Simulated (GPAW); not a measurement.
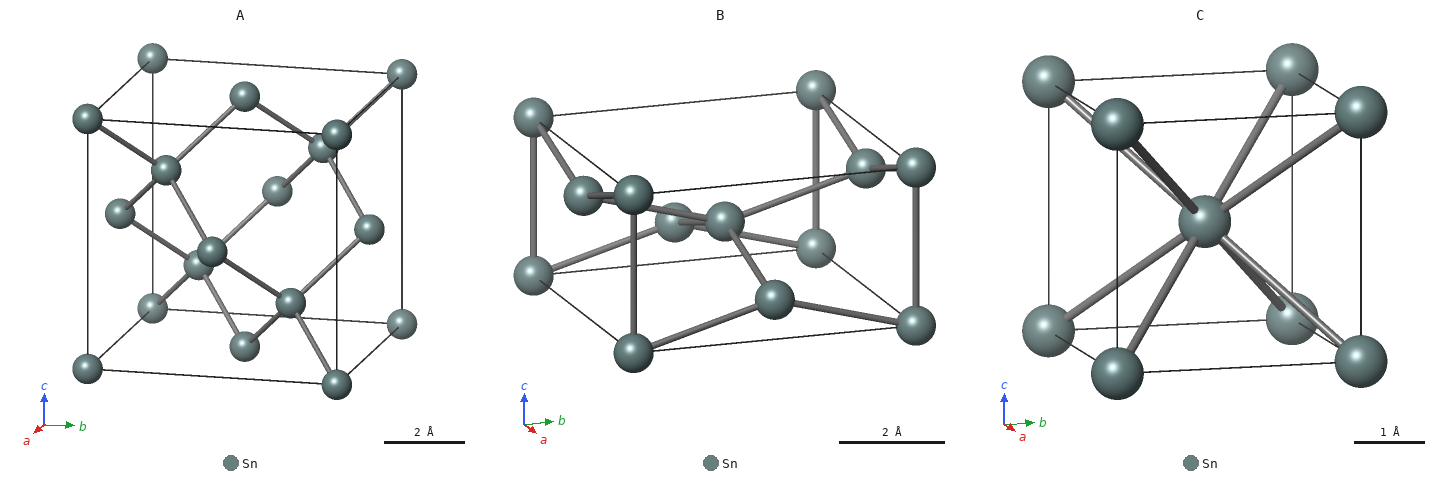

Three structures of Sn, each relaxed (cell and atoms) at zero pressure; conventional cells in solid outline, small ones repeated, each panel with its own scale. Alike in all runs: GPAW 26.7.0; functional PBEsol; dispersion D3(BJ); potentials PAW data sets generated in the run's folder for this functional; cutoff 600 eV; occupations fermi-dirac, width 0.05 eV; no spin polarisation; no spin-orbit coupling.

Name the structure in each panel.

Answer. A: diamond, Fd-3m; B: β-tin type, I4₁/amd; C: body-centred cubic (W type), Im-3m.

Which of these is lowest in energy, and how far above it do the others lie?

Answer. B, then C (+45 meV/atom) and A (+137 meV/atom), static energies at zero smearing.

Could pressure favour another of these structures?

Answer. C is denser (24.7 against 25.5 Å³/atom), so pressure favours it. Setting PΔV equal to ΔE at fixed volumes gives a first estimate of 8.5 GPa for the crossing; compression of both forms, other phases and heat would move it.

Collect the results in a table.

Answer.
| panel | space group | E − E(lowest) (meV/atom) | volume (Å³/atom) |
| --- | --- | --- | --- |
| B | I4₁/amd | 0 | 25.5 |
| C | Im-3m | 45 | 24.7 |
| A | Fd-3m | 137 | 33.7 |

The starts are database entries or structure types tried for this composition, and the most stable form need not be among them. Approximate functionals can misorder forms that lie within a few tens of meV/atom, as they do the rutile and anatase forms of TiO₂.

Caveat: the grids may change between steps.

Run times: 3 timed runs behind this (PBEsol+D3(BJ) cell relaxation) took 24 s to 5.7 min of wall time each, on one thread of various AMD EPYC, Arm Neoverse and Intel Xeon processors. The hosts were shared, so the times are rough.
